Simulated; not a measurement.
**A series of single points on AlCu₃**

System: AlCu₃ (P4mm, 4 atoms in the cell).
Method: DFT PBEsol, scalar-relativistic, plane waves, PAW, no spin polarisation.

The 7 runs differ only in the geometry, by a shift of atoms along one path in a fixed cell. The shift s is measured from run 4: Al1 moves along the Cartesian direction (−1.00, 0.00, 0.00). The structure derives from a Materials Project entry.

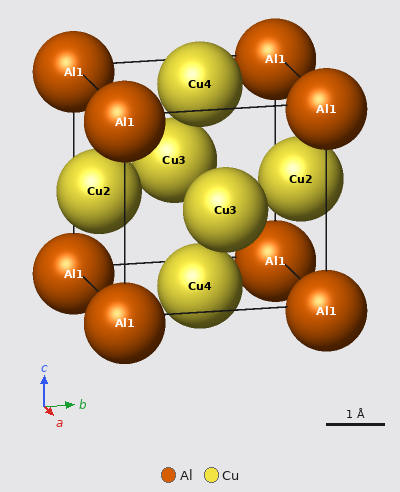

Figure 1. The structure of run 4 (spheres-only view of the cell of the calculation, set on other vectors, seen slightly off an axis; atoms are numbered from 1 in the order of the input). An atom can appear more than once, as a periodic image.

### Input of run 4
```yaml
crystal:
  lattice:
    - [3.6318704096, 0.0, 0.0]
    - [0.0, 3.6318704096, 0.0]
    - [0.0, 0.0, 3.6318704096]
  atoms:
    - { symbol: Al, position: [-0.0309757748, 0.0, 0.0] }
    - { symbol: Cu, position: [0.5, 0.5, 0.0] }
    - { symbol: Cu, position: [0.5, 0.0, 0.5] }
    - { symbol: Cu, position: [0.0, 0.5, 0.5] }
basis:
  ecutwfc: 420
kpoints:
  mp_grid: { grid: [14, 14, 14] }
hamiltonian:
  xc: pbesol
scf:
  occupations: { method: gaussian, width: 0.15 }
output:
  forces: true
  stress: true
  eigenvalues: true
```

Command:
```bash
dft run input.yaml --threads 1 --pin off --max-ram 2560MiB --backend cpu --events-out ev --progress --plain --runs-dir out
```

Lattice vectors (Å) and fractional positions of run 4:
```
   3.631870    0.000000    0.000000
   0.000000    3.631870    0.000000
   0.000000    0.000000    3.631870
Al -0.030976  0.000000  0.000000
Cu  0.500000  0.500000  0.000000
Cu  0.500000  0.000000  0.500000
Cu  0.000000  0.500000  0.500000
```

Run 6 differs from it as follows:
```diff
-    - { symbol: Al, position: [-0.0309757748, 0.0, 0.0] }
+    - { symbol: Al, position: [-0.0619515496, 0.0, 0.0] }
```

### Results, with one run withheld

```tsv
run	shift s of Al1 (Å)	free energy per atom, from the lowest run given (meV)	pressure (GPa)	force along the path (eV/Å)
1	−0.4125	79.08	3.44	2.299
2	−0.2625	15.53	0.89	1.110
3	−0.0375	0.00	0.25	−0.550
4	0.0000	6.45	0.52	−0.828
5	0.0750	27.28	1.37	−1.397
6	0.1125	?	?	?
7	0.1500	58.98	2.64	−1.990
```

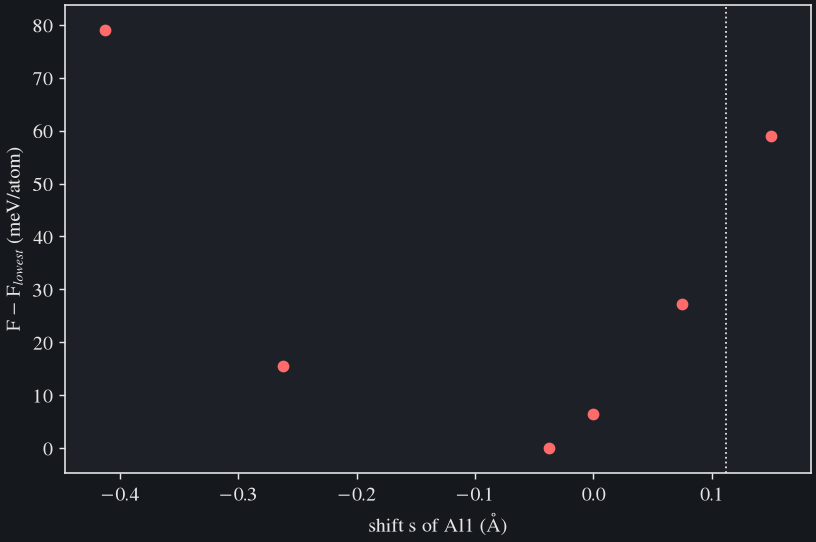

Figure 2. Free energy per atom of the runs given; the dotted line marks run 6.

Estimate the energy of run 6 from the others.

A cubic polynomial in the coordinate, fitted to the 6 runs given, misses them by at most 0.18 meV per atom. With x = s + 0.0813, it reads F = −4.5125 + 58.948 x + 934.35 x² − 16.735 x³ (meV per atom). At run 6 it gives 41.88 meV per atom, and the run itself gives 41.74. The slope of the fit gives a force −dF/ds of −1.677 eV/Å along the path (summed over the atoms that move), and the printed forces give −1.690 eV/Å. The fit has its minimum at s = −0.1128 Å.

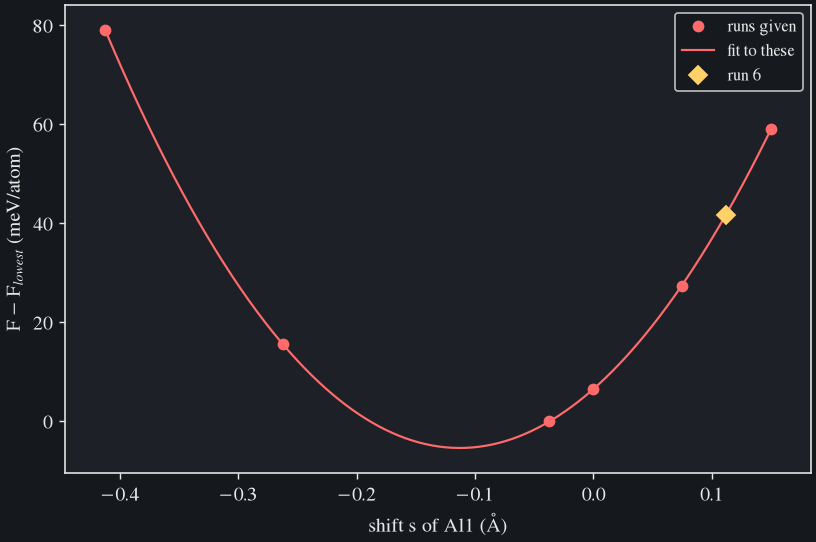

Figure 3. The fit and the withheld run.

### Output, shortened to warnings, some set-up lines, iterations and results (run 6)
```
Basis set: ecut = 420 eV, 925 PW (Γ), exchange–correlation on 50×50×50 points (8 copies of the dense FFT grid, shifted against one another)
Symmetry: 8 space group operations
k-points: 288 of 2744 (time reversal used)
Initial density: superposition of atomic densities (neutral atoms: chi_scale 0, normalization atom), corrected by the library's trained network
[...]
SCF iter   1: F=—  HF=-20291.460883 eV  |F-HF|=—  |Δ(HF+E_count)|=         —  Δρ=1.38e-2  dr2=4.54e-2  ethr=1.77e-3  ⟨swp⟩=5.2  Hψ=36352  notcnv=0  defer=29
SCF iter   2: F=—  HF=-20291.450375 eV  |F-HF|=—  |Δ(HF+E_count)|=   1.05e-2  Δρ=8.90e-4  dr2=1.89e-4  ethr=7.56e-5  ⟨swp⟩=2.0  Hψ=18063  notcnv=0  defer=45
SCF iter   3: F=—  HF=-20291.449925 eV  |F-HF|=—  |Δ(HF+E_count)|=   4.50e-4  Δρ=1.36e-3  dr2=4.57e-4  ethr=3.15e-7  ⟨swp⟩=2.0  Hψ=18639  notcnv=0  defer=45
SCF iter   4: F=—  HF=-20291.449763 eV  |F-HF|=—  |Δ(HF+E_count)|=   1.62e-4  Δρ=3.26e-4  dr2=3.06e-5  ethr=3.15e-7  ⟨swp⟩=2.0  Hψ=14452  notcnv=0  defer=45
SCF iter   5: F=—  HF=-20291.449746 eV  |F-HF|=—  |Δ(HF+E_count)|=   1.69e-5  Δρ=9.89e-5  dr2=4.31e-6  ethr=5.11e-8  ⟨swp⟩=2.0  Hψ=14400  notcnv=0  defer=45
SCF iter   6: F=—  HF=-20291.449745 eV  |F-HF|=—  |Δ(HF+E_count)|=   7.47e-7  Δρ=7.99e-5  dr2=2.30e-6  ethr=7.18e-9  ⟨swp⟩=2.0  Hψ=15163  notcnv=0  defer=45
SCF iter   7: F=—  HF=-20291.449745 eV  |F-HF|=—  |Δ(HF+E_count)|=   6.57e-7  Δρ=1.40e-5  dr2=1.24e-7  ethr=3.84e-9  ⟨swp⟩=2.0  Hψ=14312  notcnv=0  defer=45
SCF iter   8: F=-20291.449745 eV  HF=-20291.449745 eV  |F-HF|=1.49e-9  |Δ(HF+E_count)|=   2.16e-8  Δρ=2.58e-6  dr2=2.46e-9  ethr=1.67e-10  ⟨swp⟩=7.3  Hψ=41763  notcnv=0
SCF 1 converged in 8 iterations: F = -20291.449745 eV  dr2 = 2.46e-9
SCF converged after 8 iterations
Free energy (F): -20291.449745 eV
Harris-Foulkes:  -20291.449745 eV  (|F-HF|=1.49e-9)
Internal energy: -20291.435972 eV  (E = F + TS)
E sigma→0 (E₀):  -20291.442858 eV
Entropy (-TS):   -0.013773 eV (-3.443 meV/atom)
Fermi energy:    15.419612 eV
--- Per-component energies (eV) ---
  E_band       = -1154.304064
  E_kinetic    = 926.990400
  E_local      = -13916.606685  (includes V_loc(G=0)·N_el)
  E_nonlocal   = 1180.137560
  E_hartree    = 6189.368393
  E_xc         = -309.350577
  E_vxc        = -379.111651  (∫ρ·V_xc dr)
  E_paw        = -5329.681865  (= ΣΔE_a)
  E_vpaw       = -1344.449962  (= ΣTr[D̂ρ^β])
  E_aug_tail   = 0.000708  (compensation charges beyond the density's cutoff)
  E_ewald      = -9032.931651
  E_core_change = 0.637746  (= ΣΔE_core)
  E_smearing   = -0.013773  (= −TS)
  E_closure    = -0.000000  (closes the sum)
  Σ components = -20291.449745   (vs F -20291.449745, Δ=0.00e0)
--- Forces (eV/Å), atoms counted from 1 ---
  atom   1  Al     1.68985347    -0.00000000     0.00000000
  atom   2  Cu    -0.81165789     0.00000000     0.00000000
  atom   3  Cu    -0.81165789     0.00000000     0.00000000
  atom   4  Cu    -0.06653027    -0.00000000     0.00000000
  max |Σ_I F_I| component: 7.42e-6 eV/Å
--- Stress (GPa, compression-positive) ---
        1.711379      -0.000000       0.000000
       -0.000000       2.072924       0.000000
        0.000000       0.000000       2.072924
  P = ⅓ Tr σ = 1.9524 GPa (19.524 kbar)
```

Timing: 7 timed runs behind this (PBEsol single point; inputs of 4 atoms) took 38 to 40 s of wall time each (median 38 s), on one thread of Intel Xeon Platinum 8259CL (Skylake/Cascade Lake). The hosts were shared, so the times are rough. The program was a development build.
